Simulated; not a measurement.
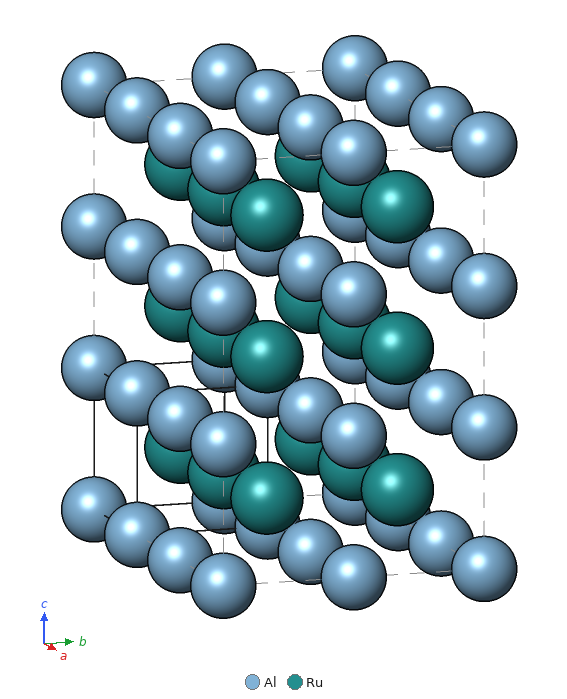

The image is a spheres-only drawing of a crystal, viewed slightly off an axis. The picture spans 3×2×3 cells, one conventional unit cell being drawn with solid lines. Cell: a = 2.943 Å, b = 2.943 Å, c = 3.091 Å, α = 90.00°, β = 90.00°, γ = 90.00°.

The formula is AlRu. Symmetry: P4/mmm (No. 123), primitive tetragonal lattice. The cell comprises 1 formula unit: 1 Al, 1 Ru.

Provenance: a structure as deposited in the Crystallography Open Database. The cell was then strained or its atoms displaced on purpose. The program was used for an electronic-structure calculation on it.

Cost: a run of the PBE single point behind this (2 atoms in its input) took 8 s of wall time on one thread of Intel Xeon at 2.7 GHz, with a peak memory of 0.47 GiB. The host was shared with other jobs. The program was a development build.
